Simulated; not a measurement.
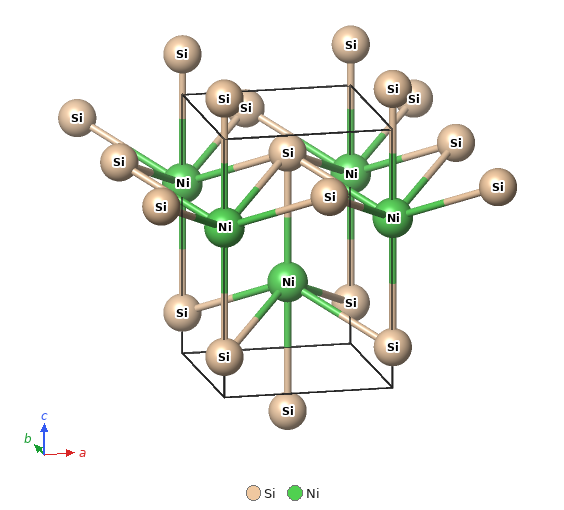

The crystal in a ball-and-stick representation, seen slightly off an axis. The conventional unit cell is outlined; an atom on or near a face, edge or corner is repeated at each equivalent position. A few atoms beyond the faces are included. Cell: a = 3.06 Å, b = 3.26 Å, c = 4.71 Å, α = 90.00°, β = 90.00°, γ = 90.00°.

Starting structure: a structure as deposited in the Crystallography Open Database. Earlier steps of the study may have refined or changed the cell and positions. It was the input of a calculation with the program.

Caption:

This is SiNi. It belongs to space group Pmmn (No. 59) and has a primitive orthorhombic lattice. Counting shared atoms by their share gives 2 Si, 2 Ni, or 4 atoms. About every Si there are six Ni at about 2.4 Å. About every Ni there are six Si at about 2.4 Å. Some metal-metal contacts may not be counted. The bonds build a three-dimensional framework.

The calculation used an electronic-structure code, DFT PBE, scalar-relativistic, plane waves, PAW, with a basis cut at 420 eV, k-point mesh 14×12×10, Gaussian smearing of 0.1 eV, no spin polarisation (a spin-restricted run, not always the ground state).

Classify it as metallic or gapped, with the value.

No gap: in this calculation bands cross the Fermi level.

What are the atomic charges by Bader's partition?

Si +0.36 e; Ni -0.36 e.

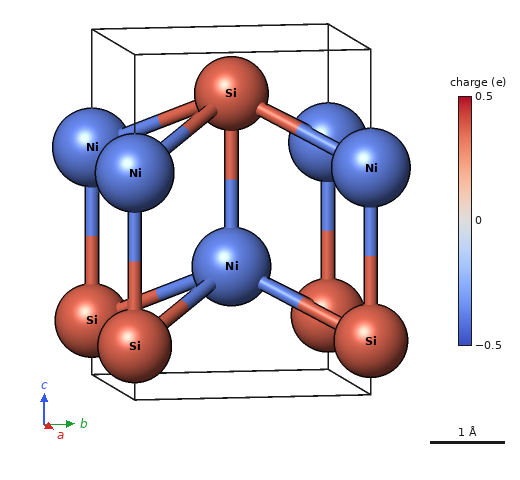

The atoms coloured by those charges. The run's cell of 4 atoms is drawn.

Is this the optimised geometry for these settings?

Yes. All forces vanish to within 0.01 eV/Å. The pressure is 0.0 GPa, close to zero.

Timing: a run of the PBE single point behind this (4 atoms in its input) took 1.9 min of wall time on one thread of Arm Neoverse V2. Command: `dft run input.yaml --threads 1 --pin off --max-ram 2560MiB --backend cpu --events-out ev --progress --plain --runs-dir out`. The host was shared, and the program was a development build.
